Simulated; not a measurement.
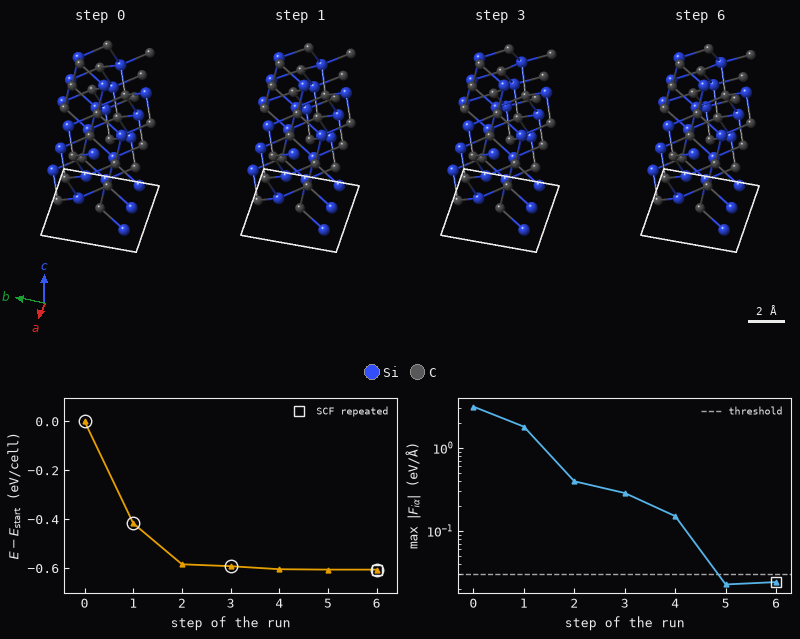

Frames of a constrained relaxation of a slab of composition SiC (cut from the P6_3mc phase), marked on the history of the run. A ball-and-stick model of the 3 × 1 repeat of the cell, outlined in the plane, without the vacuum (origin shifted), seen from a free direction.

Case: clean slab, lower half held. The slab is the (1 0 1) face of SiC. 8 atoms are held fixed.

The calculation used an electronic-structure code, DFT r2SCAN, scalar-relativistic, plane waves, PAW.

Input file:
```yaml
crystal:
  lattice:
    - [3.0751950066, 0.0, 0.0]
    - [-1.5375975033, 5.7075920364, 0.0]
    - [0.0, 0.0, 25.3442851318]
  atoms:
    - { symbol: Si, position: [0.8752036702, 0.7504073404, 0.3353813278] }
    - { symbol: Si, position: [0.1433471043, 0.2866942087, 0.3508713762] }
    - { symbol: C, position: [0.7282157404, 0.4564314808, 0.3703077531] }
    - { symbol: C, position: [0.9963591745, 0.9927183491, 0.3857978015] }
    - { symbol: Si, position: [0.484064275, 0.9681285499, 0.4283216181] }
    - { symbol: Si, position: [0.7522077091, 0.5044154182, 0.4438116664] }
    - { symbol: C, position: [0.3370763452, 0.6741526903, 0.4632480433] }
    - { symbol: C, position: [0.6052197793, 0.2104395586, 0.4787380917] }
    - { symbol: Si, position: [0.0929248797, 0.1858497595, 0.5212619083] }
    - { symbol: Si, position: [0.3610683139, 0.7221366277, 0.5367519567] }
    - { symbol: C, position: [0.9459369499, 0.8918738998, 0.5561883336] }
    - { symbol: C, position: [0.2140803841, 0.4281607681, 0.5716783819] }
    - { symbol: Si, position: [0.7017854845, 0.403570969, 0.6142021985] }
    - { symbol: Si, position: [0.9699289186, 0.9398578372, 0.6296922469] }
    - { symbol: C, position: [0.5547975547, 0.1095951094, 0.6491286238] }
    - { symbol: C, position: [0.8229409888, 0.6458819776, 0.6646186722] }
basis:
  ecutwfc: 500
kpoints:
  mp_grid: { grid: [9, 5, 1] }
hamiltonian:
  xc: r2scan
scf:
  occupations: { method: gaussian, width: 0.05 }
output:
  forces: true
  eigenvalues: true
  write_density: true
  write_potential: true
  elf: true
  volumetric_format: npy
relax:
  adjacent_minimum: "off"
  f_tol: 0.03
  max_steps: 70
  constraints: [{ sites: [0, 1, 2, 3, 4, 5, 6, 7] }]
efield:
  axis: 3
  dipole_correction: true
  ramp_width: 0.04
```

Launched with:
```bash
dft run input.yaml --threads 2 --pin off --max-ram 5120MiB --backend cpu --events-out ev --progress --plain --runs-dir out
```

> What happens along the run?

The largest move is that of C15, 0.22 Å at 15° to the normal (−c side). Largest moves by element: C 0.22 Å, Si 0.16 Å. The cell stays as it was. Near-neighbour distances that change, for instance: C11–Si14 1.883 → 2.052 Å, Si14–C16 1.897 → 1.813 Å, Si13–C16 1.883 → 1.803 Å, Si14–C15 1.883 → 1.806 Å. Bond angles that change, for instance: C11–Si14–C15 109.5° → 97.4°, Si13–C16–Si14 109.5° → 119.9°, C15–Si14–C16 109.5° → 118.0°. After 5 accepted moves (6 points after the start) the energy has fallen by 0.606 eV per cell of the calculation. The largest force component left free by the constraints goes from 3.1 to 0.024 eV/Å. 1 step only repeated the SCF at the same geometry. Cost: 11 min on 2 threads of Arm Neoverse V2 (shared host), peak memory 1.6 GiB. From step 0 to 1: C15 moves most (0.17 Å), energy −0.417 eV per cell of the calculation. From step 1 to 3: Si14 moves most (0.16 Å), energy −0.175 eV per cell of the calculation. From step 3 to 6: C16 moves most (0.06 Å), energy −14.0 meV per cell of the calculation.

```json
{"step": "0", "E − E(0), meV/atom": "0.00", "largest force component, eV/Å": "3.1453", "note": ""}
{"step": "1", "E − E(0), meV/atom": "-26.04", "largest force component, eV/Å": "1.8062", "note": ""}
{"step": "2", "E − E(0), meV/atom": "-36.49", "largest force component, eV/Å": "0.3970", "note": ""}
{"step": "3", "E − E(0), meV/atom": "-36.97", "largest force component, eV/Å": "0.2867", "note": ""}
{"step": "4", "E − E(0), meV/atom": "-37.74", "largest force component, eV/Å": "0.1510", "note": ""}
{"step": "5", "E − E(0), meV/atom": "-37.85", "largest force component, eV/Å": "0.0227", "note": ""}
{"step": "6", "E − E(0), meV/atom": "-37.85", "largest force component, eV/Å": "0.0243", "note": "same geometry, SCF repeated"}
```
